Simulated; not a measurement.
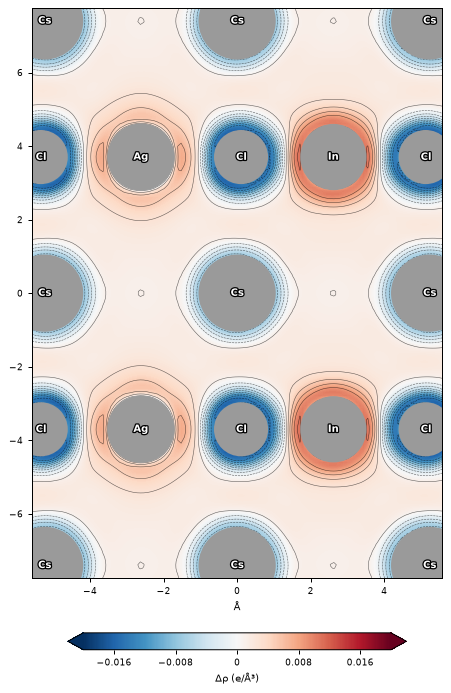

Cs2InAgCl6: difference of two self-consistent densities at the same geometry, ρ(LDA) − ρ(PBE), on the (101) plane of the conventional cell. Grey discs cover the cores, where the PAW densities can't be compared. Cores are masked to 1.0 Å (Cs), 0.9 Å (In), 0.9 Å (Ag) and 0.7 Å (Cl).

Space group Fm-3m; not relaxed (largest force 0.4 eV/Å).

Both runs: unnamed code, scalar-relativistic, plane waves and PAW, same cutoff, k-points and PAW files (made with PBE).

```xyz
40
Lattice="10.4690 0.0000 0.0000 0.0000 10.4690 0.0000 0.0000 0.0000 10.4690" Properties=species:S:1:pos:R:3 pbc="T T T"
Cs    2.6172    2.6172    2.6172
Cs    7.8517    7.8517    2.6172
Cs    7.8517    2.6172    7.8517
Cs    2.6172    7.8517    7.8517
Cs    7.8517    2.6172    2.6172
Cs    2.6172    7.8517    2.6172
Cs    2.6172    2.6172    7.8517
Cs    7.8517    7.8517    7.8517
In    0.0000    0.0000    0.0000
In    5.2345    5.2345    0.0000
In    5.2345    0.0000    5.2345
In    0.0000    5.2345    5.2345
Ag    5.2345    0.0000    0.0000
Ag    0.0000    5.2345    0.0000
Ag    0.0000    0.0000    5.2345
Ag    5.2345    5.2345    5.2345
Cl    2.5104    0.0000    0.0000
Cl    7.7449    5.2345    0.0000
Cl    7.7449    0.0000    5.2345
Cl    2.5104    5.2345    5.2345
Cl    0.0000    2.5104    0.0000
Cl    5.2345    7.7449    0.0000
Cl    5.2345    2.5104    5.2345
Cl    0.0000    7.7449    5.2345
Cl    7.9586    0.0000    0.0000
Cl    2.7241    5.2345    0.0000
Cl    2.7241    0.0000    5.2345
Cl    7.9586    5.2345    5.2345
Cl    5.2345    2.7241    0.0000
Cl    0.0000    7.9586    0.0000
Cl    0.0000    2.7241    5.2345
Cl    5.2345    7.9586    5.2345
Cl    0.0000    0.0000    2.5104
Cl    5.2345    5.2345    2.5104
Cl    5.2345    0.0000    7.7449
Cl    0.0000    5.2345    7.7449
Cl    5.2345    0.0000    2.7241
Cl    0.0000    5.2345    2.7241
Cl    0.0000    0.0000    7.9586
Cl    5.2345    5.2345    7.9586
```

Question: How does the change of level move the electrons?

Answer: Against PBE, and outside the masked cores, the largest gain lies at the edge of the masked core of In, and the largest loss lies at the edge of the masked core of Cl.
Bader charges are Cs +0.87, In +1.61, Ag +0.63 and Cl −0.66 e with PBE and Cs +0.86, In +1.52, Ag +0.58 and Cl −0.64 e with LDA.
At this volume the pressure is 2 GPa with PBE and −2 GPa with LDA.
The gap on the mesh is 1.18 eV with PBE and 0.90 eV with LDA.

Timing: of two timed runs behind this (inputs of 10 atoms), the shorter needed 47 s of wall time and the longer 49 s, on 2 threads of Arm Neoverse N1. Launch command: `dft run input.yaml --threads 2 --pin off --max-ram 4096MiB --backend cpu --events-out ev --progress --plain --runs-dir out`. The hosts were shared with other jobs. The program was a development build.
